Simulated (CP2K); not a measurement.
**A series of single points on Bi**

System: Bi (Im-3m, 1 atom in the cell).
Method: Kohn-Sham DFT of a periodic cell, r2SCAN, GTH-SCAN with UZH-TZVP basis, no spin polarisation (CP2K 2026.2).

The 6 runs differ only in the geometry, by an even scaling of the cell at fixed fractional positions. The structure derives from a Materials Project entry.

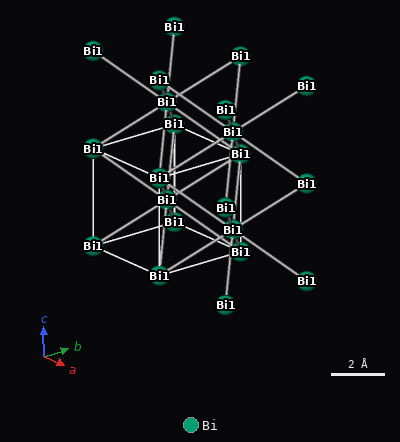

Figure 1. The structure of run 4 (ball-and-stick view of the cell 2 times as large as that of the calculation, set on its symmetry axes, repeated 2 × 1 × 2, seen at an oblique angle; atoms are numbered from 1 in the order of the input). An atom can appear more than once, as a periodic image.

## Input of run 4
```
&GLOBAL
  PROJECT bi_eos
  RUN_TYPE ENERGY_FORCE
  PRINT_LEVEL LOW
&END GLOBAL
&FORCE_EVAL
  METHOD QS
  STRESS_TENSOR ANALYTICAL
  &DFT
    BASIS_SET_FILE_NAME BASIS_MOLOPT_UZH
    POTENTIAL_FILE_NAME POTENTIAL_UZH
    WFN_RESTART_FILE_NAME previous-RESTART.kp
    &MGRID
      CUTOFF 675
      REL_CUTOFF 60
      NGRIDS 4
    &END MGRID
    &QS
      METHOD GPW
      EPS_DEFAULT 1.0E-9
    &END QS
    &KPOINTS
      SCHEME MONKHORST-PACK 9 9 9
      GAMMA_CENTERED T
      SYMMETRY T
      SYMMETRY_BACKEND SPGLIB
    &END KPOINTS
    &SCF
      SCF_GUESS RESTART
      EPS_SCF 1.0E-6
      MAX_SCF 100
      ADDED_MOS 8
      CHOLESKY OFF
      EPS_EIGVAL 1.0E-7
      &DIAGONALIZATION ON
        ALGORITHM STANDARD
      &END DIAGONALIZATION
      &MIXING ON
        METHOD BROYDEN_MIXING
        ALPHA 0.4
        BETA 1.5
        NBUFFER 8
      &END MIXING
      &SMEAR ON
        METHOD FERMI_DIRAC
        ELECTRONIC_TEMPERATURE 300.56
      &END SMEAR
    &END SCF
    &XC
      &XC_FUNCTIONAL
        &MGGA_X_R2SCAN
        &END MGGA_X_R2SCAN
        &MGGA_C_R2SCAN
        &END MGGA_C_R2SCAN
      &END XC_FUNCTIONAL
    &END XC
    &PRINT
      &KPOINTS ON
      &END KPOINTS
      &MULLIKEN ON
      &END MULLIKEN
      &MO ON
        ENERGIES T
        OCCUPATION_NUMBERS T
        &EACH
          QS_SCF 0
        &END EACH
        ADD_LAST NUMERIC
      &END MO
    &END PRINT
  &END DFT
  &SUBSYS
    &CELL
      A 3.4546670836 0.0000000000 0.0000000000
      B -1.1515556945 3.2570913621 0.0000000000
      C -1.1515556945 -1.6285456811 2.8207238621
      PERIODIC XYZ
    &END CELL
    &COORD
      SCALED
      Bi  0.0000000000 0.0000000000 0.0000000000
    &END COORD
    &KIND Bi
      BASIS_SET TZVP-MOLOPT-SCAN-GTH-q5
      POTENTIAL GTH-SCAN-q5
    &END KIND
    &PRINT
      &ATOMIC_COORDINATES ON
      &END ATOMIC_COORDINATES
      &CELL ON
      &END CELL
    &END PRINT
  &END SUBSYS
  &PRINT
    &FORCES ON
    &END FORCES
    &STRESS_TENSOR ON
    &END STRESS_TENSOR
  &END PRINT
&END FORCE_EVAL
```

Command:
```bash
OMP_NUM_THREADS=1 cp2k.psmp -i bi_eos.inp -o bi_eos.out
```

Lattice vectors (Å) and fractional positions of run 4:
```
   3.454667    0.000000    0.000000
  -1.151556    3.257091    0.000000
  -1.151556   -1.628546    2.820724
Bi  0.000000  0.000000  0.000000
```

Run 5 differs from it as follows:
```diff
-      A 3.4546670836 0.0000000000 0.0000000000
-      B -1.1515556945 3.2570913621 0.0000000000
-      C -1.1515556945 -1.6285456811 2.8207238621
+      A 3.4771006154 0.0000000000 0.0000000000
+      B -1.1590335385 3.2782418987 0.0000000000
+      C -1.1590335385 -1.6391209494 2.8390407641
```

## Results, with one run withheld

```tsv
run	volume per atom (Å³)	free energy per atom, from the lowest run given (meV)	pressure (GPa)
1	29.250	4.30	1.73
2	29.872	0.00	0.49
3	30.495	0.32	−0.63
4	31.739	12.18	−2.35
5	32.362	?	?
6	32.984	36.21	−3.84
```

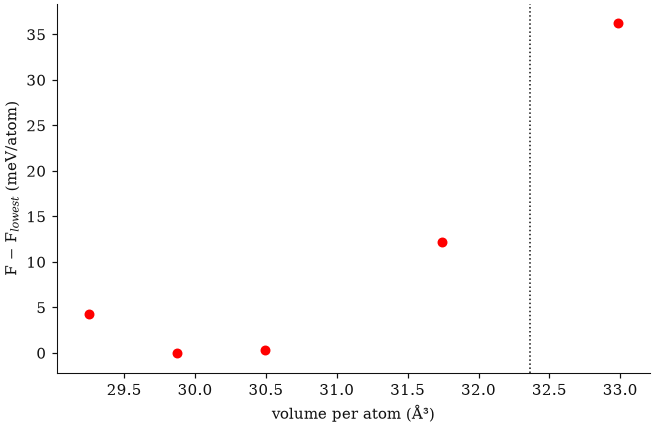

Figure 2. Free energy per atom of the runs given; the dotted line marks run 5.

Estimate the energy of run 5 from the others.

A cubic polynomial in V^(−2/3) (the Birch–Murnaghan form), fitted to the 5 runs given, misses them by at most 0.03 meV per atom. With x = V^(−2/3) − 0.10173 Å⁻², it reads F = 2.0361 − 3158.8 x + 1.0206e+06 x² + 7.8647e+06 x³ (meV per atom). At run 5 it gives 22.90 meV per atom, and the run itself gives 22.74. The slope of the fit gives a pressure −dF/dV of −3.11 GPa there, and the run prints −3.09 GPa. The fit has its minimum at 30.141 Å³ per atom, where V d²F/dV² gives 53.2 GPa: the bulk modulus at this level, since symmetry fixes the shape and the positions.

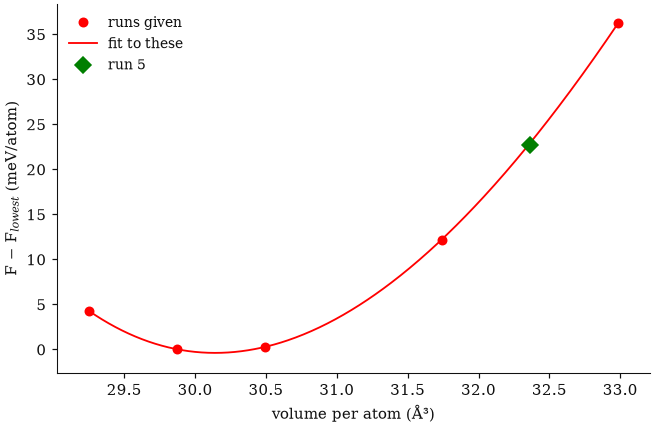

Figure 3. The fit and the withheld run.

## Some lines of the output (run 5)
```
[...]
  Step     Update method      Time    Convergence         Total energy    Change
  Fermi energy:                                                 0.19349220438900
  Total energy:                                                -5.49754754583874
  Total energy (extrapolated to T->0):                         -5.49751241153842
 MO| E(Fermi):            0.193492 a.u.          5.265191 eV
 MO| Band gap:            0.069776 a.u.          1.898704 eV
 MO| Band gap:            0.118707 a.u.          3.230182 eV
 MO| Band gap:            0.136994 a.u.          3.727792 eV
 MO| Band gap:            0.000000 a.u.          0.000000 eV
 MO| Band gap:            0.207891 a.u.          5.656998 eV
 MO| Band gap:            0.156018 a.u.          4.245457 eV
 MO| Band gap:            0.017768 a.u.          0.483492 eV
 MO| Band gap:            0.066068 a.u.          1.797793 eV
 MO| Band gap:            0.088513 a.u.          2.408554 eV
```

Notes: Spin–orbit coupling is left out, which matters for Bi.

Time and hardware: 6 timed runs behind this (r2SCAN single point) needed 74 to 94 s of wall time each (median 82 s), on one thread of AMD EPYC 9R45 (Zen 5). The hosts were shared with other jobs, which can slow a run.
